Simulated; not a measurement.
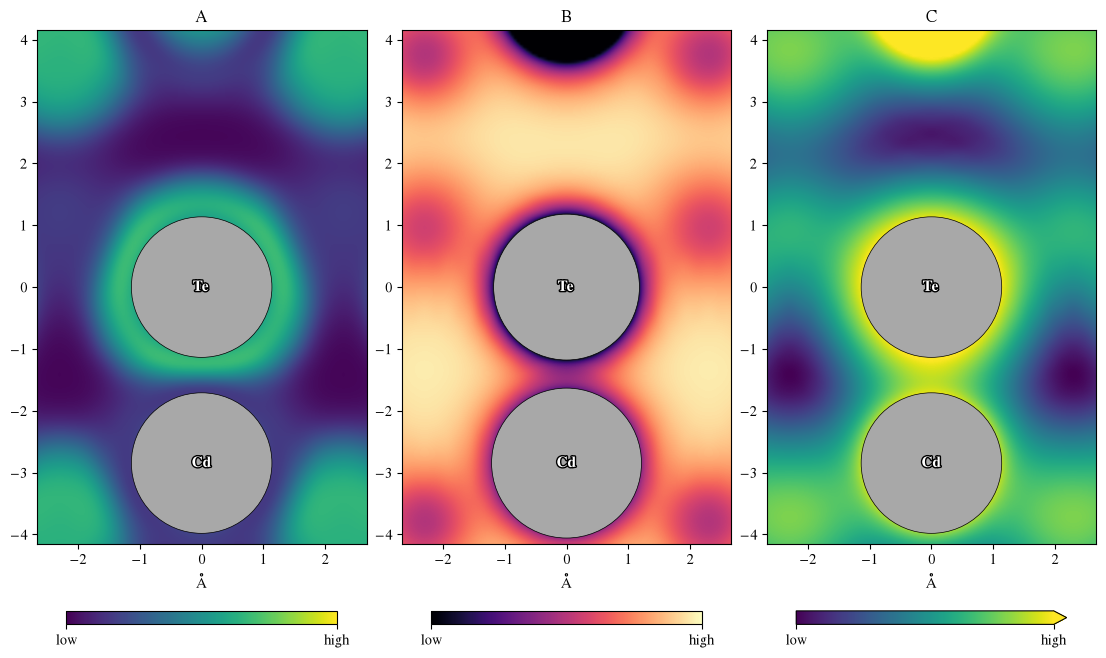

CdTe: 3 fields on the (100) plane of the conventional cell, with unlabelled colour scales. Grey discs cover the atomic cores.

Space group P6₃mc; a structure from a database of computed crystals, not necessarily the ambient phase.

Computed with Kohn-Sham DFT of a periodic cell, PBE, built-in PAW.

**The panels show electron localisation function, electrostatic potential energy of an electron and valence pseudo-density in some order. Assign them.**

Panel A: electron localisation function. Panel B: electrostatic potential energy of an electron (low next to the atoms, rising into the space between them). Panel C: valence pseudo-density. From the grid: Cd–Te (2.85 Å): the density is about 0.33 e/Å³ at the midpoint; the ELF is about 0.50 at the midpoint and 0.15 at its lowest between the atoms.

Cost: the PBE band structure behind this (4 atoms in its input) needed 30 s on 2 threads of Intel Xeon at 2.7 GHz, with a peak memory of 0.73 GiB. The host was shared, and the program was a development build.
